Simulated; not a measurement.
The structure in question:

```yaml
crystal:
  lattice:
    - [3.50000, 0.03500, 0.03500]
    - [0.03500, 3.50000, 0.03500]
    - [0.03500, 0.03500, 3.50000]
  atoms:
    - { symbol: Li, position: [0.00000, 0.00000, 0.00000] }
    - { symbol: Li, position: [0.50000, 0.50000, 0.50000] }
```

Q: What does this file describe?

A: The element is lithium. Strictly the space group is R-3m (No. 166, within 0.01 Å). It is a distorted form of a body-centred cubic structure, space group Im-3m (No. 229) within 0.25 Å: body-centred cubic (W type). The cell holds two atoms.

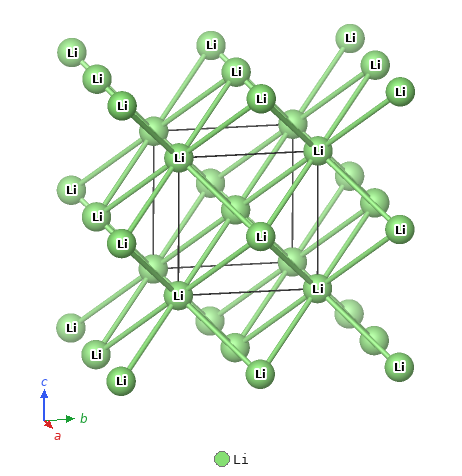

This ball-and-stick model is shown slightly off an axis. The parallelepiped is the drawn cell (a repeat of the simulation cell). Atoms just outside the outline that bond to atoms inside are added. Colours: lithium green.

It goes back to a measured structure from the Crystallography Open Database. The cell was then strained or its atoms displaced on purpose. It was the input of a calculation with the program.

The run behind this took 4.4 s of wall time on one thread of Arm Neoverse V2, with a peak memory of 0.22 GiB. The command was `dft run input.yaml --threads 1 --pin off --max-ram 3072MiB --backend cpu --events-out ev --progress --plain --runs-dir out`. The host was shared with other jobs. The program was a development build.
